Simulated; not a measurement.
Cell and atoms:

```xyz
2
Lattice="3.1791 0.0079 0.0000 0.0079 3.1791 0.0000 0.0000 0.0000 3.1791" Properties=species:S:1:pos:R:3 pbc="T T T"
Ti    0.0000    0.0000    0.0000
Al    1.5935    1.5935    1.5895
```

Q: Say what kind of structure these coordinates give.

A: The formula is TiAl. Strictly the space group is Cmmm (No. 65, within 0.01 Å). It is a distorted form of a primitive cubic structure, space group Pm-3m (No. 221) within 0.25 Å: caesium chloride (CsCl, B2) type. One cell contains 1 Ti, 1 Al, 2 atoms in all. Around each Ti lie eight Al in a cubic arrangement at 2.75 to 2.76 Å. About every Al there are eight Ti in a cubic arrangement at 2.75 to 2.76 Å. Some metal-metal contacts may not be counted. The bonds build a three-dimensional framework.

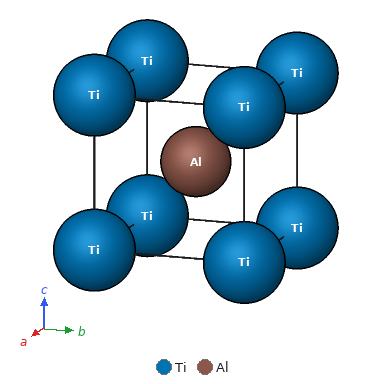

An orthographic spheres-only view of the structure, slightly off an axis. Lines trace the edges of the unit cell.

It goes back to a structure listed in the Materials Project. The cell was then strained or its atoms displaced on purpose. It went into a calculation with the program.

Timing: the PBEsol single point behind this (2 atoms in its input) took 7 s on one thread (processor not recorded). Launch command: `dft run input.yaml --threads 1 --pin off --max-ram 1228MiB --backend cpu --events-out ev --progress --plain --runs-dir out`. The program was a development build.
